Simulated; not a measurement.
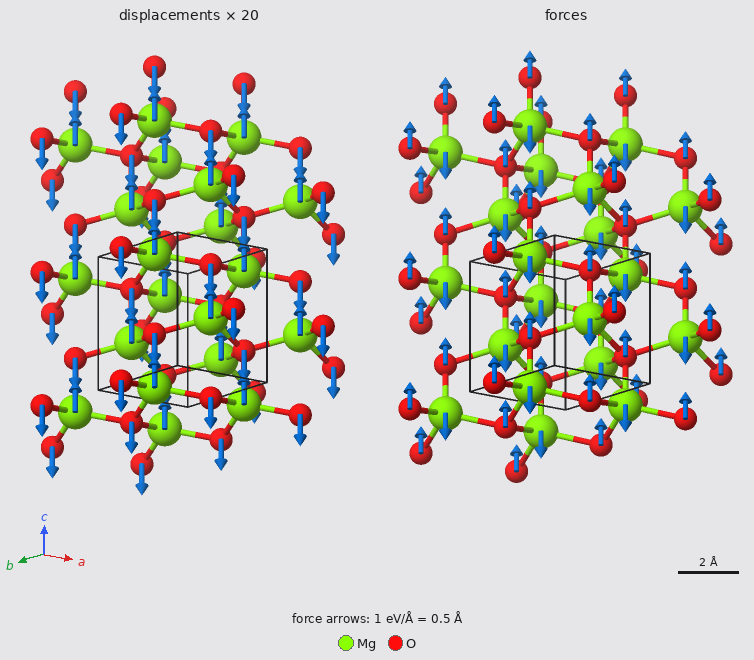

Left: a symmetric starting cell of MgO, with blue arrows for the displacements applied to it (without the part that the change of the cell carries along). Right: the displaced structure with the computed forces. Besides, the cell is strained by −2.3 % along c and +6.7 % across it (volume +11.2 %). Style: ball-and-stick. Shown: the cell of the calculation, repeated 2 × 2 × 2 with one cell outlined, from a free direction.

Method: DFT PBEsol, scalar-relativistic, plane waves, PAW. Set-up: plane-wave cutoff 420 eV; k-point mesh 9 × 9 × 6; occupations gaussian; smearing width 0.02 eV; no spin polarisation.

Describe the distortion and the response.

Answer. Atoms are displaced by 0.06 Å relative to the cell. No relaxation follows. The starting cell wasn't computed here and needn't be at equilibrium, so pressure and forces aren't due to the change alone. The pressure is −5.8 GPa (not all of it need come from the change, since the unchanged cell can be under pressure at this level too). The principal stresses (compression positive) are 13.3 GPa along c and −15.4 GPa across it. The largest forces, 2 eV/Å, act on Mg and O. The forces point straight back along the displacements (cosine −1.00). Among the bonded contacts that change: Mg–O 1.995 → 1.831 Å, Mg–O 1.973 → 2.125 Å. The space group stays P6_3mc (No. 186).

The PBEsol single point behind this (4 atoms in its input) took 5.1 s of wall time on one thread (processor not recorded). The program was a development build.
